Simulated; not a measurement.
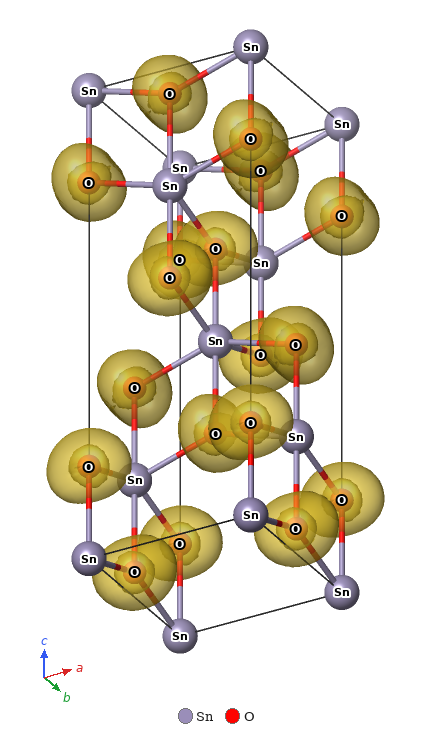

Figure 1: SnO₂. Isosurface of the electron localisation function at 0.75 (yellow), seen at an oblique angle. Only the valence region is drawn (cores and ρ < 0.01 e/Å³ removed). Sticks mark near contacts.

Space group I4₁/amd; a cell that goes back to a database of computed crystals (as listed there, or changed since), not necessarily the ambient phase; started from the database structure prototype, which need not be the ambient phase; changed on purpose from its base cell (epitaxial xy strain -5.0%); computed pressure about 16 GPa in this cell.

Level of theory: DFT, PBE, plane waves, PAW.

Where are the electrons localised?

The ELF exceeds this value in eight regions wrapped around O (the valence shell of each), counted in one cell of 12 atoms. Regions shared between cells count once.

Values along some short contacts:
Sn–O (1.99 Å): the ELF peaks at about 0.80 in the valence shell of O, 0.6 Å from its nucleus, and is about 0.25 at the midpoint; no shared electron pair shows on this line. Sn–O (2.15 Å): the ELF peaks at about 0.85 in the valence shell of O, 0.6 Å from its nucleus, and is about 0.20 at the midpoint: no localised pair shows between them.

Metal or insulator at this level of theory?

It is gapped, with a Kohn–Sham gap of 2.0 eV on the k-point mesh, an upper bound to the gap of this method.

The PBE single point behind this (6 atoms in its input) took 4.6 s of wall time on 4 threads of Arm Neoverse V2, with a peak memory of 0.54 GiB. Command: `dft run input.yaml --threads 4 --pin off --max-ram 4608MiB --backend cpu --events-out ev --progress --plain --runs-dir out`. The host was shared with other jobs. The program was a development build.
